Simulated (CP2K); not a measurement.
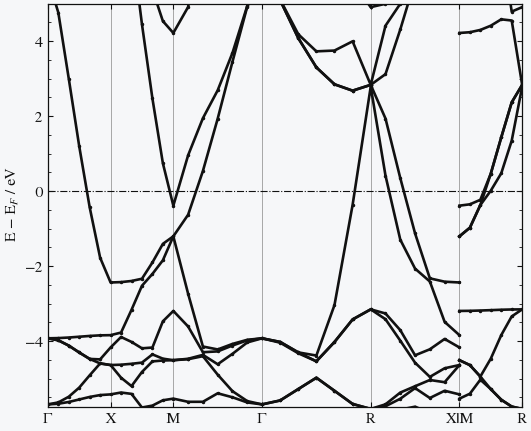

What does this figure show?

Band structure of CsCl-type MgAu, space group Pm-3m (No. 221), 2 atoms in the cell (cubic a = 3.259 Å). Computed with CP2K 2026.2: LDA, GTH_POTENTIALS Au GTH-PADE-q11, Mg GTH-PADE-q10; TZVP-MOLOPT-PBE-GTH basis, no spin polarisation, no spin-orbit coupling, 8×8×8 k mesh, Fermi-Dirac smearing of 0.05 eV. Energies are counted from the Fermi level. The path has few k points, so lines between them are rough.

A metal: bands cross the Fermi level along this path. At R the nearest levels lie 3.15 eV below and 2.79 eV above the Fermi level.

The basis of atomic orbitals isn't converged, which shifts gaps and empty levels. Spin-orbit coupling is left out, which matters for Au. The k mesh is thin for a metal, so its Fermi level is uncertain. Bands are joined in order of energy, so crossings between the computed points show as kinks or gaps.

Time and hardware: the LDA band structure behind this (2 atoms in its input) took 28 s (wall time) on one thread of Intel Xeon 6975P-C (Granite Rapids). Command: `OMP_NUM_THREADS=1 cp2k.psmp -i mgau_bands.inp -o mgau_bands.out`. The host was shared with other jobs, which can slow a run.
